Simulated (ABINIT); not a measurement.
**Band-structure run, with input and output: SnSb (part 1 of 3)**

The run: band-structure run of SnSb (R-3m, 2 atoms in the cell). Method and program: Kohn-Sham DFT of a periodic cell, AM05, JTH PAW PBE v2.0, no spin polarisation (ABINIT 10.8.3).

The structure derives from an entry of the Crystallography Open Database.

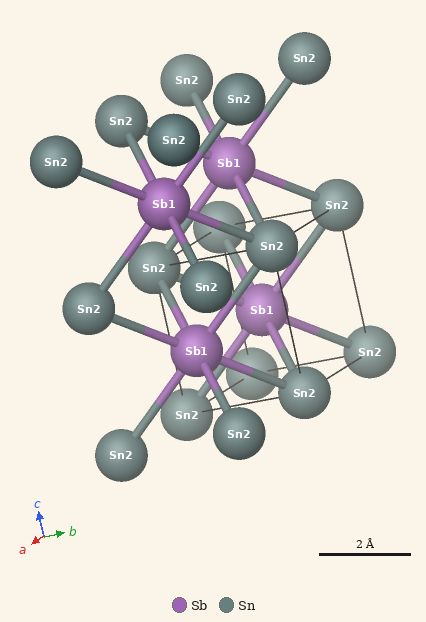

The input geometry (ball-and-stick view of the reduced cell, repeated 2 × 1 × 2, seen slightly off an axis; atoms are numbered from 1 in the order of the input).

Input file
```
# Datasets: ground state, then fixed potential
ndtset 2

# Pseudopotentials
pp_dirpath "./"
pseudos "Sb.GGA_PBE-JTH.xml, Sn.GGA_PBE-JTH.xml"

# Structure
acell 3*1.0 Angstrom
rprim
     2.1534146819     1.2432745463     3.5737473948
    -2.1534146819     1.2432745463     3.5737473948
     0.0000000000    -2.4865490925     3.5737473948
ntypat 2
znucl 51 50
natom 2
typat 1 2
xred
     0.5000000000     0.5000000000     0.5000000000
     0.0000000000     0.0000000000     0.0000000000

# Plane-wave basis
ecut 15.0
pawecutdg 30.0

# Exchange and correlation
ixc -120135

# Bands and occupations
occopt 3
tsmear 0.05 eV

# SCF cycle
nstep 100

# Output
iomode 3
prtwf 0
prteig 0
prtebands 0
enunit 1
prtden1 1
prtvha1 1
prtvclmb1 1
prtpot1 1

# Dataset 1
kptopt1 1
ngkpt1 8 8 8
nshiftk1 1
shiftk1 0.0 0.0 0.0
nband1 19
tolvrs1 1.0e-9

# Dataset 2: bands along G-L-B1
iscf2 -2
getden2 1
nband2 23
nbdbuf2 2
tolwfr2 1.0e-12
kptopt2 -2
ndivsm2 8
prteig2 1
prtvol2 -3
kptbounds2
     0.0000000000     0.0000000000     0.0000000000
     0.5000000000     0.0000000000     0.0000000000
     0.5000000000     0.2473520975    -0.2473520975
```

Machine: 1 thread of Arm Neoverse V2, 24 GiB of memory available, shared host.

Command:
```bash
abinit run.abi > log 2>&1
```

Log
```
.Version 10.8.3 of ABINIT
 DATASET    1 : space group R-3 m (#166); Bravais hR (rhombohedral)
================================================================================
 Values of the parameters that define the memory need for DATASET  1.
     intxc =       0    ionmov =       0      iscf =      17    lmnmax =      18
     lnmax =       6     mgfft =      30  mpssoang =       3    mqgrid =    3001
     natom =       2  nloc_mem =       2    nspden =       1   nspinor =       1
    nsppol =       1      nsym =      12    n1xccc =       1    ntypat =       2
    occopt =       3   xclevel =       2
       mpw =        1089          nfft =       27000          nkpt =          65
 PAW method is used; the additional fine FFT grid is defined by:
   mgfftf=        45    nfftf =     91125
================================================================================
================================================================================

 DATASET    2 : space group R-3 m (#166); Bravais hR (rhombohedral)
================================================================================
 Values of the parameters that define the memory need for DATASET  2.
     intxc =       0    ionmov =       0      iscf =      -2    lmnmax =      18
     lnmax =       6     mgfft =      30  mpssoang =       3    mqgrid =    3001
     natom =       2  nloc_mem =       2    nspden =       1   nspinor =       1
    nsppol =       1      nsym =      12    n1xccc =       1    ntypat =       2
    occopt =       3   xclevel =       2
       mpw =        1088          nfft =       27000          nkpt =          19
 PAW method is used; the additional fine FFT grid is defined by:
   mgfftf=        45    nfftf =     91125
================================================================================
================================================================================

--------------------------------------------------------------------------------
------------- Echo of variables that govern the present computation ------------
--------------------------------------------------------------------------------
 -outvars: echo values of preprocessed input variables --------
            acell      1.8897261259E+00  1.8897261259E+00  1.8897261259E+00 Bohr
              amu      1.21753000E+02  1.18710000E+02
             ecut      1.50000000E+01 Hartree
           enunit           1
           getden1          0
           getden2          1
             iscf1         17
             iscf2         -2
              ixc     -120135
           jdtset        1    2
           kptopt1          1
           kptopt2         -2
         kptrlatt        8    0    0      0    8    0      0    0    8
          kptrlen1     6.51098237E+01
          kptrlen2     3.00000000E+01
            natom           2
            nband1         19
            nband2         23
           nbdbuf1          0
           nbdbuf2          2
           ndtset           2
           ndivsm1          0
           ndivsm2          8
            ngfft          30      30      30
          ngfftdg          45      45      45
             nkpt1         65
             nkpt2         19
            nstep         100
             nsym          12
           ntypat           2
           occopt           3
        pawecutdg      3.00000000E+01 Hartree
         pawxcdev           0
        prtebands           0
           prteig1          0
           prteig2          1
           prtpot1          1
           prtpot2          0
         prtvclmb1          1
         prtvclmb2          0
           prtvha1          1
           prtvha2          0
           prtvol1          0
           prtvol2         -3
            prtwf           0
            rprim      2.1534146819E+00  1.2432745463E+00  3.5737473948E+00
                      -2.1534146819E+00  1.2432745463E+00  3.5737473948E+00
                       0.0000000000E+00 -2.4865490925E+00  3.5737473948E+00
           shiftk1     0.00000000E+00  0.00000000E+00  0.00000000E+00
           shiftk2     5.00000000E-01  5.00000000E-01  5.00000000E-01
          spgroup         166
           tolvrs1     1.00000000E-09
           tolvrs2     0.00000000E+00
           tolwfr1     0.00000000E+00
           tolwfr2     1.00000000E-12
           tsmear      1.83746611E-03 Hartree
            typat      1  2
           useylm           1
           xangst      0.0000000000E+00  5.0000315008E-11  5.3606210922E+00
                       0.0000000000E+00  0.0000000000E+00  0.0000000000E+00
            xcart      0.0000000000E+00  9.4486901575E-11  1.0130105729E+01
                       0.0000000000E+00  0.0000000000E+00  0.0000000000E+00
             xred      5.0000000000E-01  5.0000000000E-01  5.0000000000E-01
                       0.0000000000E+00  0.0000000000E+00  0.0000000000E+00
            znucl       51.00000   50.00000

================================================================================

 chkinp: Checking input parameters for consistency, jdtset=   1.

 chkinp: Checking input parameters for consistency, jdtset=   2.

================================================================================
== DATASET  1 ==================================================================

--- !DatasetInfo
iteration_state: {dtset: 1, }
dimensions: {natom: 2, nkpt: 65, mband: 19, nsppol: 1, nspinor: 1, nspden: 1, mpw: 1089, }
cutoff_energies: {ecut:  15.0, pawecutdg:  30.0, }
electrons: {nelect:   2.90000000E+01, charge:   0.00000000E+00, occopt:   3.00000000E+00, tsmear:   1.83746611E-03, }
meta: {optdriver: 0, ionmov: 0, optcell: 0, iscf: 17, paral_kgb: 0, }
...

 Real(R)+Recip(G) space primitive vectors, cartesian coordinates (Bohr,Bohr^-1):
 R(1)=  4.0693640  2.3494484  6.7534038  G(1)=  0.1228693  0.0709386  0.0493578
 R(2)= -4.0693640  2.3494484  6.7534038  G(2)= -0.1228693  0.0709386  0.0493578
 R(3)=  0.0000000 -4.6988968  6.7534038  G(3)=  0.0000000 -0.1418773  0.0493578
 Unit cell volume ucvol=  3.8740607E+02 bohr^3
 Angles (23,13,12)=  5.92891996E+01  5.92891996E+01  5.92891996E+01 degrees

 Coarse grid specifications (used for wave-functions):

 getcut: wavevector=  0.0000  0.0000  0.0000  ngfft=  30  30  30
         ecut(hartree)=     15.000   => boxcut(ratio)=   2.09257

 Fine grid specifications (used for densities):

 getcut: wavevector=  0.0000  0.0000  0.0000  ngfft=  45  45  45
         ecut(hartree)=     30.000   => boxcut(ratio)=   2.16931

--- Pseudopotential description ------------------------------------------------
- pspini: atom type   1  psp file is ./Sb.GGA_PBE-JTH.xml
 Pseudopotential format is: paw10
 basis_size (lnmax)=  6 (lmn_size= 18), orbitals=   0   0   1   1   2   2
 Spheres core radius: rc_sph= 2.40089151
 Shapefunction is BESSEL type: shapef(r,l)=aa(1,l)*jl(q(1,l)*r)+aa(2,l)*jl(q(2,l)*r)
 Radius for shape functions =  2.00542650
 Compensation charge density is not taken into account in XC energy/potential

- pspini: atom type   2  psp file is ./Sn.GGA_PBE-JTH.xml
 Pseudopotential format is: paw10
 basis_size (lnmax)=  6 (lmn_size= 18), orbitals=   0   0   1   1   2   2
 Spheres core radius: rc_sph= 2.51086398
 Shapefunction is BESSEL type: shapef(r,l)=aa(1,l)*jl(q(1,l)*r)+aa(2,l)*jl(q(2,l)*r)
 Radius for shape functions =  1.40702157
 Compensation charge density is not taken into account in XC energy/potential

   1.48786272E+03                                ecore*ucvol(ha*bohr**3)
--------------------------------------------------------------------------------

================================================================================

--- !BeginCycle
iteration_state: {dtset: 1, }
solver: {iscf: 17, nstep: 100, nline: 4, wfoptalg: 10, }
tolerances: {tolvrs: 1.00E-09, }
...

     iter   Etot(hartree)      deltaE(h)  residm     nres2
 ETOT  1  -150.82639261885    -1.508E+02 1.795E+01 2.669E+00
 ETOT  2  -152.32763412902    -1.501E+00 9.162E-02 1.817E+00
 ETOT  3  -152.31803548231     9.599E-03 3.360E-02 4.650E-01
 ETOT  4  -152.31609293086     1.943E-03 7.332E-03 4.833E-02
 ETOT  5  -152.31588589181     2.070E-04 2.772E-03 1.487E-03
 ETOT  6  -152.31589690051    -1.101E-05 1.036E-03 2.040E-04
 ETOT  7  -152.31589707300    -1.725E-07 2.100E-03 1.999E-05
 ETOT  8  -152.31589752769    -4.547E-07 1.132E-03 1.054E-06
 ETOT  9  -152.31589753280    -5.105E-09 1.072E-03 1.092E-07
 ETOT 10  -152.31589753319    -3.882E-10 2.791E-04 2.157E-09
 ETOT 11  -152.31589753323    -4.385E-11 3.117E-04 2.080E-10

 At SCF step   11       nres2   =  2.08E-10 < tolvrs=  1.00E-09 =>converged.

 Cartesian components of stress tensor (hartree/bohr^3)
  sigma(1 1)=  2.54707375E-05  sigma(3 2)= -9.27052476E-14
  sigma(2 2)=  2.54707376E-05  sigma(3 1)=  0.00000000E+00
  sigma(3 3)=  5.28286887E-05  sigma(2 1)=  0.00000000E+00

--- !ResultsGS
iteration_state: {dtset: 1, }
comment   : Summary of ground state results
lattice_vectors:
- [  4.0693640,   2.3494484,   6.7534038, ]
- [ -4.0693640,   2.3494484,   6.7534038, ]
- [  0.0000000,  -4.6988968,   6.7534038, ]
lattice_lengths: [   8.22728,    8.22728,    8.22728, ]
lattice_angles: [ 59.289,  59.289,  59.289, ] # degrees, (23, 13, 12)
lattice_volume:   3.8740607E+02
convergence: {deltae: -4.385E-11, res2:  2.080E-10, residm:  3.117E-04, diffor: null, }
etotal    :  -1.52315898E+02
entropy   :   0.00000000E+00
fermie    :   2.28982773E-01
cartesian_stress_tensor: # hartree/bohr^3
- [  2.54707375E-05,   0.00000000E+00,   0.00000000E+00, ]
- [  0.00000000E+00,   2.54707376E-05,  -9.27052476E-14, ]
- [  0.00000000E+00,  -9.27052476E-14,   5.28286887E-05, ]
pressure_GPa:  -1.0177E+00
xred      :
- [  5.0000E-01,   5.0000E-01,   5.0000E-01, Sb]
- [  0.0000E+00,   0.0000E+00,   0.0000E+00, Sn]
cartesian_forces: # hartree/bohr
- [ -0.00000000E+00,  -0.00000000E+00,  -0.00000000E+00, ]
- [ -0.00000000E+00,  -0.00000000E+00,  -0.00000000E+00, ]
force_length_stats: {min:   0.00000000E+00, max:   0.00000000E+00, mean:   0.00000000E+00, }
...

 Integrated electronic density in atomic spheres:
 ------------------------------------------------
 Atom  Sphere_radius  Integrated_density
    1        2.40089         12.44737432
    2        2.51086         11.87930027

================================================================================

 ----iterations are completed or convergence reached----

 Mean square residual over all n,k,spin=   36.526E-08; max=  31.173E-05
 reduced coordinates (array xred) for    2 atoms
       0.500000000000      0.500000000000      0.500000000000
       0.000000000000      0.000000000000      0.000000000000
 rms dE/dt=  0.0000E+00; max dE/dt=  0.0000E+00; dE/dt below (all hartree)
    1       0.000000000000      0.000000000000      0.000000000000
    2       0.000000000000      0.000000000000      0.000000000000

 cartesian coordinates (angstrom) at end:
    1      0.00000000000000     0.00000000005000     5.36062109220000
    2      0.00000000000000     0.00000000000000     0.00000000000000

 cartesian forces (hartree/bohr) at end:
    1     -0.00000000000000    -0.00000000000000    -0.00000000000000
    2     -0.00000000000000    -0.00000000000000    -0.00000000000000
 frms,max,avg= 0.0000000E+00 0.0000000E+00   0.000E+00  0.000E+00  0.000E+00 h/b

 cartesian forces (eV/Angstrom) at end:
    1     -0.00000000000000    -0.00000000000000    -0.00000000000000
    2     -0.00000000000000    -0.00000000000000    -0.00000000000000
 frms,max,avg= 0.0000000E+00 0.0000000E+00   0.000E+00  0.000E+00  0.000E+00 e/A
 length scales=  1.889726125908  1.889726125908  1.889726125908 bohr
              =  1.000000000000  1.000000000000  1.000000000000 angstroms
 Fermi (or HOMO) energy (eV) =   6.23094   Average Vxc (eV)=  -9.76512
 Eigenvalues (   eV  ) for nkpt=  65  k points:
 kpt#   1, nband= 19, wtk=  0.00195, kpt=  0.0000  0.0000  0.0000 (reduced coord)
 -22.45769  -22.45769  -22.45249  -22.45157  -22.45157  -15.02451  -15.02451  -15.01884
 -15.01865  -15.01865   -5.46632    3.86445    5.38122    5.57691    5.57691   10.85984
  10.85984   10.92055   11.58640
 prteigrs : prtvol=0 or 1, do not print more k-points.

--- !EnergyTerms
iteration_state     : {dtset: 1, }
comment             : Components of total free energy in Hartree
kinetic             :  1.58689022788007E+01
hartree             :  4.82575428213168E+01
xc                  : -9.12681212250400E+00
Ewald energy        : -1.03178387664526E+02
psp_core            :  3.84057673690133E+00
local_psp           : -1.39357723150043E+02
PAW spherical_terms :  3.13802146511315E+01
internal            : -1.52315686448922E+02
'-kT*entropy'       : -2.07956181805404E-04
total_energy        : -1.52315894405104E+02
total_energy_eV     : -4.14472663405935E+03
...

--- !EnergyTermsDC
iteration_state     : {dtset: 1, }
comment             : '"Double-counting" decomposition of free energy'
band_energy         : -1.32855265258727E+01
Ewald energy        : -1.03178387664526E+02
psp_core            :  3.84057673690133E+00
xc_dc               : -5.01573171920147E+01
PAW spherical_terms :  1.04649650684645E+01
internal            : -1.52315689577047E+02
'-kT*entropy'       : -2.07956181805404E-04
total_energy_dc     : -1.52315897533229E+02
total_energy_dc_eV  : -4.14472671917997E+03
...

--- !EnergyTermsWithPAWCore
iteration_state     : {dtset: 1, }
comment             : 'Components of total free energy, including PAW core contributions'
Total energy        : -1.26486335142128E+04
Total energy DC     : -1.26486335173409E+04
Total energy (eV)   : -3.44186852039105E+05
Total energy DC (eV): -3.44186852124226E+05
...

 Cartesian components of stress tensor (hartree/bohr^3)
  sigma(1 1)=  2.54707375E-05  sigma(3 2)= -9.27052476E-14
  sigma(2 2)=  2.54707376E-05  sigma(3 1)=  0.00000000E+00
  sigma(3 3)=  5.28286887E-05  sigma(2 1)=  0.00000000E+00

-Cartesian components of stress tensor (GPa)         [Pressure= -1.0177E+00 GPa]
- sigma(1 1)=  7.49374968E-01  sigma(3 2)= -2.72748255E-09
- sigma(2 2)=  7.49374971E-01  sigma(3 1)=  0.00000000E+00
- sigma(3 3)=  1.55427368E+00  sigma(2 1)=  0.00000000E+00

================================================================================
== DATASET  2 ==================================================================

--- !DatasetInfo
iteration_state: {dtset: 2, }
dimensions: {natom: 2, nkpt: 19, mband: 23, nsppol: 1, nspinor: 1, nspden: 1, mpw: 1088, }
cutoff_energies: {ecut:  15.0, pawecutdg:  30.0, }
electrons: {nelect:   2.90000000E+01, charge:   0.00000000E+00, occopt:   3.00000000E+00, tsmear:   1.83746611E-03, }
meta: {optdriver: 0, ionmov: 0, optcell: 0, iscf: -2, paral_kgb: 0, }
...

 mkfilename : getden/=0, take file _DEN from output of DATASET   1.

 Real(R)+Recip(G) space primitive vectors, cartesian coordinates (Bohr,Bohr^-1):
 R(1)=  4.0693640  2.3494484  6.7534038  G(1)=  0.1228693  0.0709386  0.0493578
 R(2)= -4.0693640  2.3494484  6.7534038  G(2)= -0.1228693  0.0709386  0.0493578
 R(3)=  0.0000000 -4.6988968  6.7534038  G(3)=  0.0000000 -0.1418773  0.0493578
 Unit cell volume ucvol=  3.8740607E+02 bohr^3
 Angles (23,13,12)=  5.92891996E+01  5.92891996E+01  5.92891996E+01 degrees

 Coarse grid specifications (used for wave-functions):

 getcut: wavevector=  0.0000  0.0000  0.0000  ngfft=  30  30  30
         ecut(hartree)=     15.000   => boxcut(ratio)=   2.09257

 Fine grid specifications (used for densities):

 getcut: wavevector=  0.0000  0.0000  0.0000  ngfft=  45  45  45
         ecut(hartree)=     30.000   => boxcut(ratio)=   2.16931
--------------------------------------------------------------------------------
```
